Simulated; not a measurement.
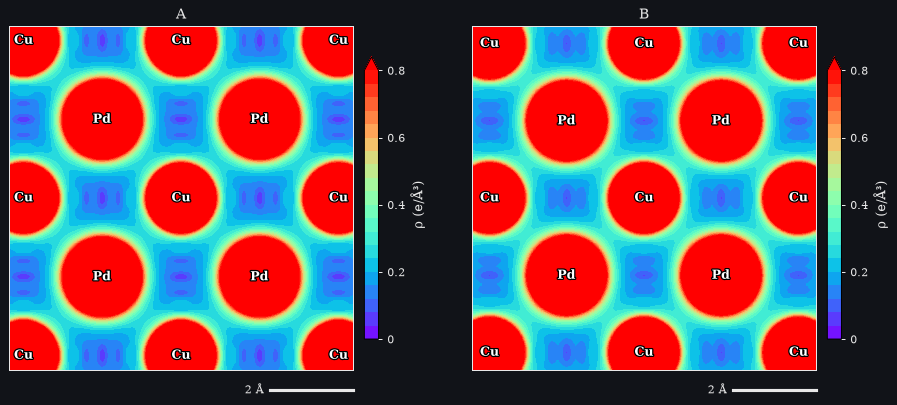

Cu₃Pd. The valence electron density of two cells that differ in size, on the (001) plane of each (indices in the axes of the calculation cell), at one length scale and on one colour scale: A has 13.6 Å³ an atom and B 12.9.

Computed with DFT PBE, scalar-relativistic, plane waves, PAW.

The larger cell:

```yaml
crystal:
  lattice:
    - [3.79332, 0.00000, 0.00000]
    - [0.00000, 3.79332, 0.00000]
    - [0.00000, 0.00000, 3.79213]
  atoms:
    - { symbol: Cu, position: [0.00000, 0.50000, 0.50000] }
    - { symbol: Cu, position: [0.50000, 0.00000, 0.50000] }
    - { symbol: Cu, position: [0.50000, 0.50000, 0.00000] }
    - { symbol: Pd, position: [0.00000, 0.00000, 0.00000] }
```

The smaller cell: a = 3.720 Å, b = 3.720 Å, c = 3.719 Å, α = 90.00°, β = 90.00°, γ = 90.00°.

### What does the compression do to the bonding and the properties?

From the larger cell to the smaller, Cu–Pd goes from 2.68 to 2.63 Å, and the density at its midpoint from 0.28 to 0.3 e/Å³; the pressure goes from −7 to 0.0 GPa.

Wall-clock times with 4 atoms in the input: PBE fixed-volume relaxation, 1.9 min; PBE single point, 4.1 min. They ran on one thread of Arm Neoverse N1. The times give a sense of scale, and aren't a controlled comparison. The hosts were shared, and the program was a development build.
